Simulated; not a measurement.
## MoTe$_{2}$: 6 runs along one coordinate

System: MoTe$_{2}$ (slab, 6 atoms in the cell).
Method: DFT PBE+D3(BJ), scalar-relativistic, plane waves, PAW, PAW set soft_1, no spin polarisation.

The 6 runs differ only in the geometry, by a shift of atoms along one path in a fixed cell. The shift s is measured from run 4: Te6 moves along the Cartesian direction (0.00, 0.00, 1.00), and Te4 and Mo5 with it in fixed proportion. The structure derives from an entry of the Crystallography Open Database.

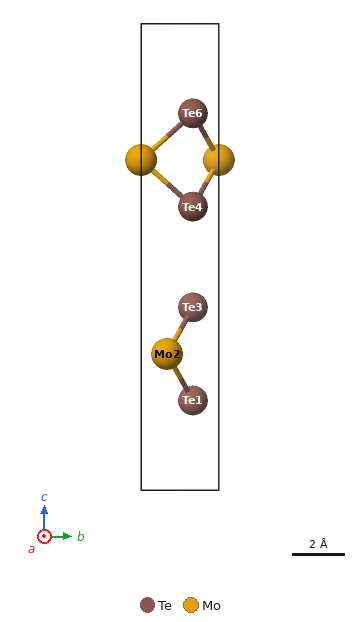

Figure 1. The structure of run 4 (ball-and-stick view of the cell of the calculation, with the vacuum cut short, along the a axis; atoms are numbered from 1 in the order of the input). An atom can appear more than once, as a periodic image.

**Input of run 4**
```yaml
crystal:
  lattice:
    - [3.5038818256, 0.0, 0.0]
    - [-1.7519409128, 3.0344506729, 0.0]
    - [0.0, 0.0, 24.7677191314]
  atoms:
    - { symbol: Te, position: [0.3333333333, 0.6666666667, 0.1816881069] }
    - { symbol: Mo, position: [0.6666666667, 0.3333333333, 0.2550468919] }
    - { symbol: Te, position: [0.3333333333, 0.6666666667, 0.3284056769] }
    - { symbol: Te, position: [0.8333333333, 0.6666666667, 0.4870799568] }
    - { symbol: Mo, position: [0.5, 1.0, 0.5604387419] }
    - { symbol: Te, position: [0.8333333333, 0.6666666667, 0.6337975269] }
basis:
  ecutwfc: 420
kpoints:
  mp_grid: { grid: [9, 9, 1] }
hamiltonian:
  xc: pbe
  pseudopotentials: { kind: paw, paw: { folder: soft_1 } }
  dispersion: d3bj
scf:
  occupations: { method: gaussian, width: 0.05 }
output:
  forces: true
  eigenvalues: true
efield:
  axis: 3
  dipole_correction: true
  ramp_width: 0.04
```

Command:
```bash
dft run input.yaml --threads 2 --pin off --max-ram 6144MiB --backend cpu --events-out ev --progress --plain --runs-dir out
```

Run 2 differs from it as follows:
```diff
-    - { symbol: Te, position: [0.8333333333, 0.6666666667, 0.4870799568] }
-    - { symbol: Mo, position: [0.5, 1.0, 0.5604387419] }
-    - { symbol: Te, position: [0.8333333333, 0.6666666667, 0.6337975269] }
+    - { symbol: Te, position: [0.8333333333, 0.6666666667, 0.4656811354] }
+    - { symbol: Mo, position: [0.5, 1.0, 0.5390399204] }
+    - { symbol: Te, position: [0.8333333333, 0.6666666667, 0.6123987054] }
```

**Results, with one run withheld**

| run | shift s of Te6 (Å) | free energy per atom, from the lowest run given (meV) | gap on the mesh (eV) | force along the path (eV/Å) |
| --- | --- | --- | --- | --- |
| 1 | −0.8000 | 3.01 | 0.77 | 0.225 |
| 2 | −0.5300 | ? | ? | ? |
| 3 | −0.2800 | 0.00 | 1.10 | −0.086 |
| 4 | 0.0000 | 5.23 | 1.15 | −0.130 |
| 5 | 0.4000 | 14.33 | 1.18 | −0.135 |
| 6 | 1.0000 | 26.30 | 1.18 | −0.101 |

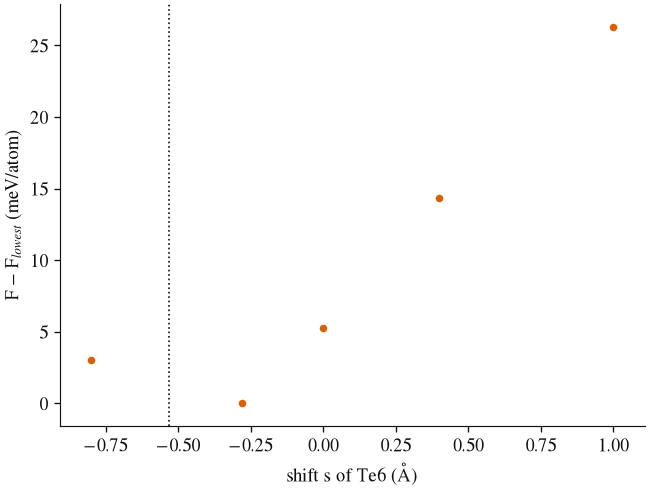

Figure 2. Free energy per atom of the runs given; the dotted line marks run 2.

Estimate the energy of run 2 from the others.

A cubic polynomial in the coordinate, fitted to the 5 runs given, misses them by at most 0.39 meV per atom. With x = s − 0.0640, it reads F = 6.2277 + 22.479 x + 10.716 x² − 12.66 x³ (meV per atom). At run 2 it gives −0.69 meV per atom, and the run itself gives −1.79. The slope of the fit gives a force −dF/ds of 0.022 eV/Å along the path (summed over the atoms that move), and the printed forces give 0.012 eV/Å. The fit has its minimum at s = −0.4733 Å. The gap on the mesh goes, without turning, from 0.77 eV in run 1 to 1.18 eV in run 6; run 2 has 1.06 eV. These are gaps of this functional on this mesh, which can miss the band edges; they aren't the measured gap.

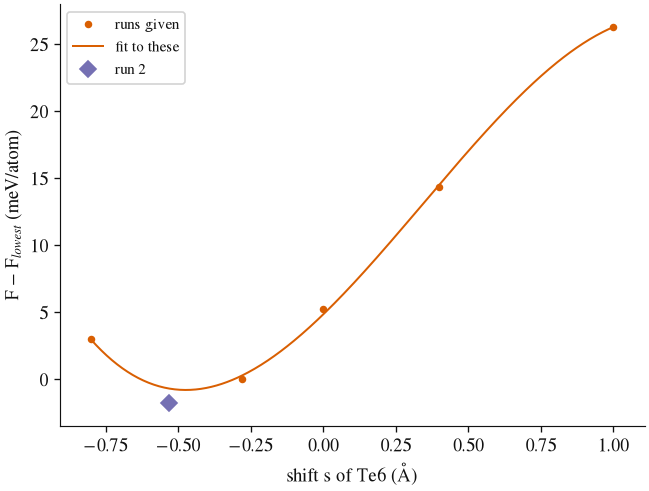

Figure 3. The fit and the withheld run.

**Output, shortened to warnings, some set-up lines, iterations and results (run 2)**
```
Basis set: ecut = 420 eV, 5141 PW (Γ), exchange–correlation on 48×48×360 points (8 copies of the dense FFT grid, shifted against one another)
Symmetry: 2 space group operations
k-points: 25 of 81 (time reversal used)
Initial density: superposition of atomic densities (neutral atoms: chi_scale 0, normalization atom)
[...]
SCF iter   1: F=—  HF=-37837.879692 eV  |F-HF|=—  |Δ(HF+E_count)|=         —  Δρ=3.68e-2  dr2=4.82e0  ethr=3.10e-3  p=-0.000 e·Å  D=-1.01e-8 V/Å  ΔV_dip=0.00 eV  …
SCF iter   2: F=—  HF=-37837.000693 eV  |F-HF|=—  |Δ(HF+E_count)|=   8.79e-1  Δρ=1.64e-2  dr2=2.89e0  ethr=3.10e-3  p=-0.000 e·Å  D=-8.35e-5 V/Å  ΔV_dip=0.00 eV  …
SCF iter   3: F=—  HF=-37836.708867 eV  |F-HF|=—  |Δ(HF+E_count)|=   2.92e-1  Δρ=1.19e-2  dr2=4.45e-1  ethr=3.10e-3  p=0.000 e·Å  D=1.05e-5 V/Å  ΔV_dip=-0.00 eV  …
SCF iter   4: F=—  HF=-37836.636020 eV  |F-HF|=—  |Δ(HF+E_count)|=   7.28e-2  Δρ=5.01e-3  dr2=8.14e-2  ethr=4.84e-4  p=-0.000 e·Å  D=-1.18e-5 V/Å  ΔV_dip=0.00 eV  …
SCF iter   5: F=—  HF=-37836.621328 eV  |F-HF|=—  |Δ(HF+E_count)|=   1.47e-2  Δρ=1.01e-3  dr2=6.62e-3  ethr=8.85e-5  p=0.000 e·Å  D=7.22e-5 V/Å  ΔV_dip=-0.00 eV  …
SCF iter   6: F=—  HF=-37836.620904 eV  |F-HF|=—  |Δ(HF+E_count)|=   4.23e-4  Δρ=3.59e-4  dr2=3.16e-3  ethr=7.19e-6  p=-0.000 e·Å  D=-8.55e-5 V/Å  ΔV_dip=0.00 eV  …
SCF iter   7: F=—  HF=-37836.620863 eV  |F-HF|=—  |Δ(HF+E_count)|=   4.12e-5  Δρ=1.49e-4  dr2=2.29e-4  ethr=3.43e-6  p=0.000 e·Å  D=3.29e-5 V/Å  ΔV_dip=-0.00 eV  …
SCF iter   8: F=—  HF=-37836.620862 eV  |F-HF|=—  |Δ(HF+E_count)|=   1.20e-6  Δρ=6.78e-5  dr2=5.78e-5  ethr=2.49e-7  p=-0.000 e·Å  D=-2.00e-4 V/Å  ΔV_dip=0.00 eV  …
SCF iter   9: F=—  HF=-37836.620898 eV  |F-HF|=—  |Δ(HF+E_count)|=   3.60e-5  Δρ=4.98e-5  dr2=2.68e-5  ethr=6.28e-8  p=0.000 e·Å  D=1.43e-4 V/Å  ΔV_dip=-0.00 eV  …
SCF iter  10: F=—  HF=-37836.620895 eV  |F-HF|=—  |Δ(HF+E_count)|=   2.25e-6  Δρ=1.31e-5  dr2=1.42e-6  ethr=2.92e-8  p=0.000 e·Å  D=2.35e-5 V/Å  ΔV_dip=-0.00 eV  …
SCF iter  11: F=—  HF=-37836.620895 eV  |F-HF|=—  |Δ(HF+E_count)|=   4.21e-8  Δρ=3.55e-6  dr2=1.07e-7  ethr=1.54e-9  p=0.000 e·Å  D=1.25e-5 V/Å  ΔV_dip=-0.00 eV  …
SCF iter  12: F=—  HF=-37836.620895 eV  |F-HF|=—  |Δ(HF+E_count)|=   2.63e-8  Δρ=3.60e-6  dr2=1.61e-7  ethr=1.09e-10  p=-0.000 e·Å  D=-1.73e-5 V/Å  ΔV_dip=0.00 eV  …
SCF iter  13: F=-37836.620895 eV  HF=-37836.620895 eV  |F-HF|=1.05e-8  |Δ(HF+E_count)|=   1.61e-8  Δρ=9.65e-7  dr2=1.07e-8  ethr=1.09e-10  p=0.000 e·Å  D=3.03e-6 V/Å  …
SCF 1 converged in 13 iterations: F = -37836.620895 eV  dr2 = 1.07e-8
SCF converged after 13 iterations
Free energy (F): -37836.620895 eV
Harris-Foulkes:  -37836.620895 eV  (|F-HF|=1.05e-8)
Internal energy: -37836.620895 eV  (E = F + TS)
E sigma→0 (E₀):  -37836.620895 eV
Fermi energy:    5.490926 eV
Dipole field:    D = -0.000042 V/Å  (p = -0.000061 e·Å, saw-weighted, corrected)
Work function:   Φ+ = 4.2671 eV   Φ− = 4.2661 eV
Levels:          The Fermi level and band energies are counted from a zero that moves with the ramp; work functions are not
--- Per-component energies (eV) ---
  E_band       = -1823.363912
  E_kinetic    = 1536.433295
  E_local      = -71732.413733  (includes V_loc(G=0)·N_el)
  E_nonlocal   = 565.200507
  E_hartree    = 35281.938973
  E_xc         = -842.415129
  E_vxc        = -847.477104  (∫ρ·V_xc dr)
  E_paw        = -25112.424774  (= ΣΔE_a)
  E_vpaw       = -1908.990111  (= ΣTr[D̂ρ^β])
  E_aug_tail   = 0.000466  (compensation charges beyond the density's cutoff)
  E_efield     = 0.000000  (sawtooth field / dipole correction)
  E_vefield    = 0.000000  (∫n·V_field dr)
  E_ewald      = 22469.866107
  E_disp       = -2.806607  (pairwise vdW)
  E_smearing   = -0.000000  (= −TS)
  E_closure    = 0.000000  (closes the sum)
  Σ components = -37836.620895   (vs F -37836.620895, Δ=0.00e0)
--- Forces (eV/Å), atoms counted from 1 ---
  atom   1  Te     0.00000000    -0.00818861     0.01323514
  atom   2  Mo     0.00000000     0.02977699     0.00839723
  atom   3  Te     0.00000000     0.02182576    -0.03359655
  atom   4  Te     0.00000000    -0.02182578     0.03355927
  atom   5  Mo     0.00000000    -0.02977694    -0.00837194
  atom   6  Te     0.00000000     0.00818866    -0.01322308
  max |Σ_I F_I| component: 8.09e-8 eV/Å
```

Timing: 6 timed runs behind this (PBE+D3(BJ) single point; inputs of 6 atoms) needed 41 to 48 s of wall time each (median 42 s), on 2 threads of Arm Neoverse N1. The hosts were shared with other jobs. The program was a development build.
